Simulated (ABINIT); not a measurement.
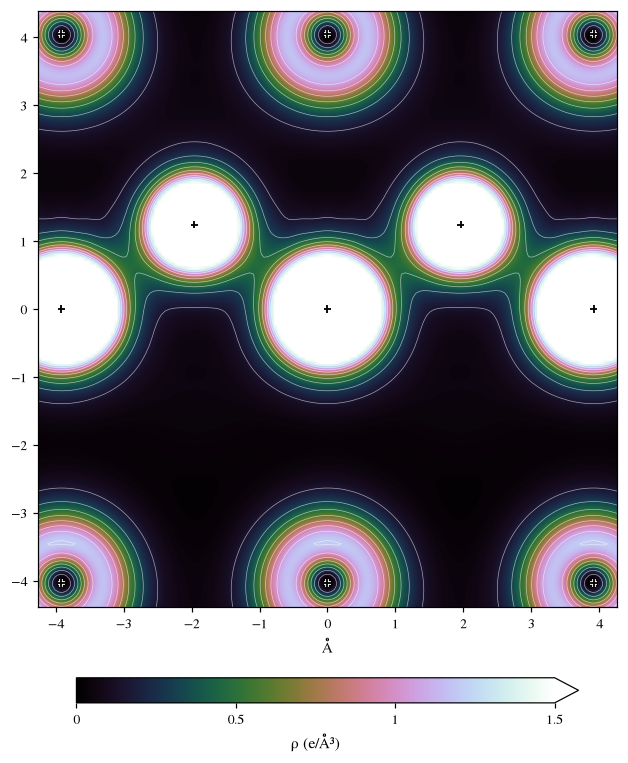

The valence electron density on a plane through atoms (crosses mark nuclei in the plane).

All numbers below come from Kohn-Sham DFT of a periodic cell, LDA, JTH PAW LDA v2.0 in ABINIT.

Candidates:
A. TiC, a = 4.33 Å, b = 4.33 Å, c = 4.33 Å, α = 90.00°, β = 90.00°, γ = 90.00°. Space group Fm-3m; a cell that goes back to a database of computed crystals (as listed there, or changed since), not necessarily the ambient phase; computed pressure about −12 GPa in this cell.
B. BiBrO, a = 3.92 Å, b = 3.92 Å, c = 8.08 Å, α = 90.00°, β = 90.00°, γ = 90.00°. Space group P4/nmm; computed pressure about −3 GPa in this cell.
C. SbAs, a = 4.07 Å, b = 4.07 Å, c = 11.15 Å, α = 90.00°, β = 90.00°, γ = 120.00°. Space group R3m; a cell that goes back to a database of computed crystals (as listed there, or changed since), not necessarily the ambient phase; computed pressure about −3 GPa in this cell.

Question: Which candidate gave the map?

Answer: Candidate B: BiBrO on the (100) plane of the conventional cell, which holds Bi, Br and O. Bi–O (2.32 Å): ρ is about 0.48 e/Å³ halfway.

Time and hardware: 3 timed runs behind this (LDA single point; inputs of 2 to 6 atoms) took 9.1 s to 2.9 min of wall time each, on one thread of Arm Neoverse V1 or Intel Xeon Platinum 8259CL (Skylake/Cascade Lake). Launch command: `abinit run.abi > log 2>&1`. The hosts were shared with other jobs, which can slow a run.
